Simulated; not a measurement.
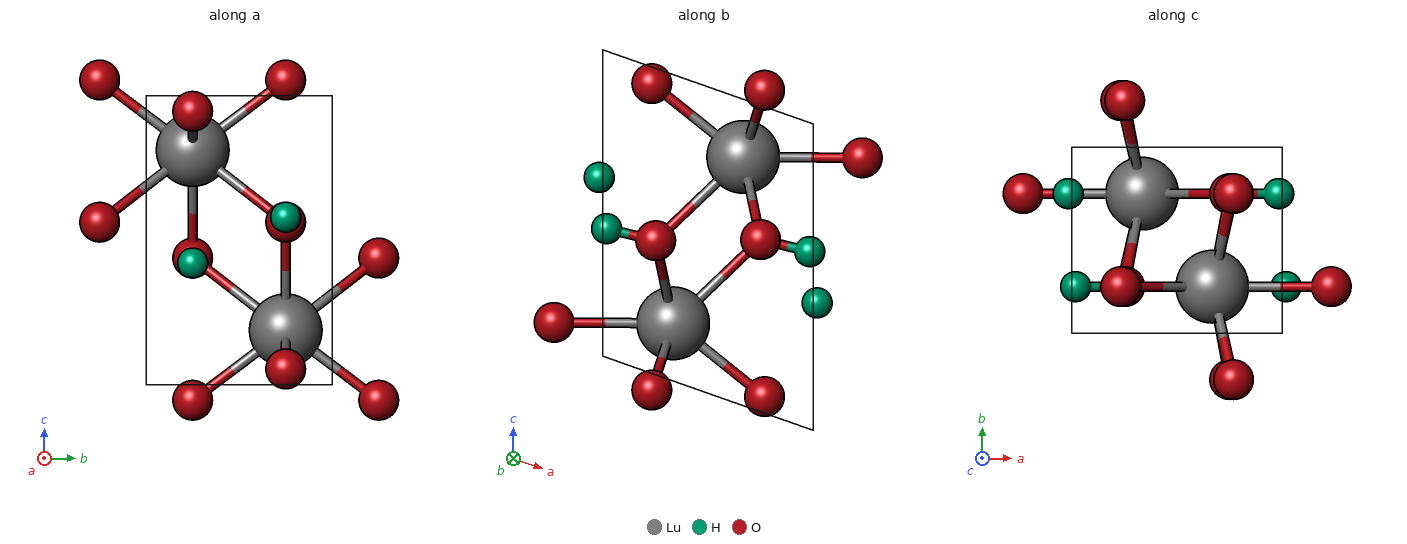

Crystal structure, ball-and-stick style, seen along the a axis, along the b axis and along the c axis. One conventional unit cell is framed, with atoms on its boundary repeated. Some neighbours outside the box are added.

The bonds drawn are H–O up to 1.27 Å, Lu–O up to 2.85 Å (cut-off distances).

The composition is LuHO2.

### Which atoms are bonded to Lu?

Seven O.

### What lies around H?

One O.

### How do the bonded atoms link up through the crystal?

The bonds build a three-dimensional framework.

The model was built from a structure listed in the Materials Project. Earlier steps of the study, as a rule a relaxation of our own, may have changed the cell and positions, so they can lie some per cent off the listed ones. It went into a calculation with the program.

At this level of theory the run's own cell isn't at rest (compressed, at 4 GPa), so its distances can differ from those at equilibrium, the more so the softer the solid.

The run behind this (8 atoms in its input) took 2.2 min on 4 threads of Arm Neoverse V2, with a peak memory of 1.6 GiB. The host was shared, so the time is rough. The program was a development build.
